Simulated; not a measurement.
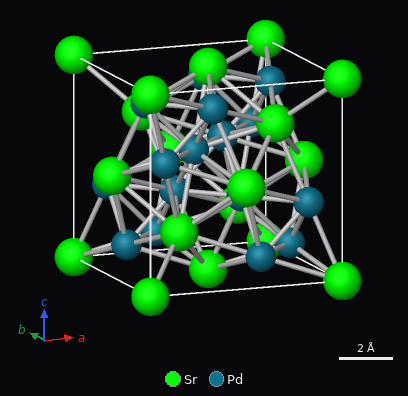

The image is a ball-and-stick drawing of a crystal, viewed slightly off an axis. Lines trace the edges of the conventional unit cell.

Unit-cell dimensions: a = 7.826 Å, b = 7.826 Å, c = 7.826 Å, α = 90.00°, β = 90.00°, γ = 90.00°.

The composition is SrPd$_{2}$.

### What kind of lattice is this?

Face-centred cubic.

### What is the Hermann-Mauguin symbol of the space group?

Fd-3m (No. 227), with Sr on 8a and Pd on 16d.

### Which textbook structure type do you recognise?

Cubic Laves phase (C15, MgCu₂ type).

### How many neighbours does Pd have, and of what kind?

Each Pd has six Sr and six Pd (about 3.2 Å to Sr, 2.8 Å to Pd).

### Is the bonded network molecular, chain-like, layered or three-dimensional?

The bonds build a three-dimensional framework.

Origin of the cell: a structure as deposited in the Crystallography Open Database. Earlier steps of the study, as a rule a relaxation of our own, may have changed the cell and positions, so they can lie some per cent off the listed ones. It was the input of a calculation with the program.

A run of the PBEsol single point behind this (6 atoms in its input) took 2.9 s of wall time on one thread of Arm Neoverse V2, with a peak memory of 0.37 GiB. Command: `dft run input.yaml --threads 1 --pin off --max-ram 2560MiB --backend cpu --events-out ev --progress --plain --runs-dir out`. The host was shared with other jobs. The program was a development build.
